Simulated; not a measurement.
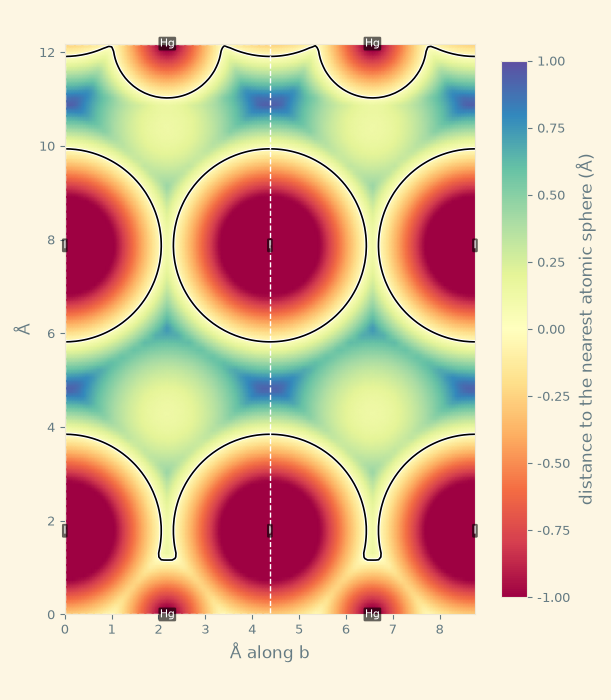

Map of the distance to the nearest atomic sphere in HgI₂ (P4_2/nmc), computed on the section x = 0.500 (parallel to b and c; the dashed line is one cell). The black line marks the spheres' surfaces; positive values are empty space; unlabelled circles belong to atoms above or below the section.

Hard-sphere model; Shannon crystal radii (six-coordinate where tabulated): Hg 1.16 Å, I 2.06 Å.

Origin of the cell: the geometry relaxed at fixed volume with DFT PBE+D3(BJ), scalar-relativistic, plane waves, PAW.

```cif
data_structure
_symmetry_space_group_name_H-M 'P4_2/nmc:1'
_symmetry_Int_Tables_number 137
_cell_length_a 4.3772
_cell_length_b 4.3772
_cell_length_c 12.1836
_cell_angle_alpha 90.000
_cell_angle_beta 90.000
_cell_angle_gamma 90.000
_cell_volume 233.44
loop_
_atom_site_label
_atom_site_type_symbol
_atom_site_symmetry_multiplicity
_atom_site_Wyckoff_symbol
_atom_site_fract_x
_atom_site_fract_y
_atom_site_fract_z
_atom_site_occupancy
Hg1 Hg 2 b 0.50000 0.50000 0.00000 1
I1 I 4 d 0.50000 0.00000 0.14660 1
```

**Where is the largest hole in this section, and how large is it?**

At 0.500, 0.030, 0.897 (fractional), where the distance reaches 0.99 Å; it is enclosed by 4 I (then 2 I + 2 Hg). It is the largest hole of the crystal.

**How much of the crystal lies outside the spheres?**

About 33 % of the cell's volume, and 43 % of this section's area.

**What can pass through?**

The largest sphere that fits anywhere has a diameter of 1.98 Å; the largest that can travel through the crystal, about 1.2 Å.

Run time: the PBE+D3(BJ) fixed-volume relaxation behind this (6 atoms in its input) took 2.5 min of wall time on one thread of Intel Xeon Platinum 8375C (Ice Lake). Command: `dft run input.yaml --threads 1 --pin off --max-ram 2560MiB --backend cpu --events-out ev --progress --plain --runs-dir out`. The host was shared with other jobs. The program was a development build.
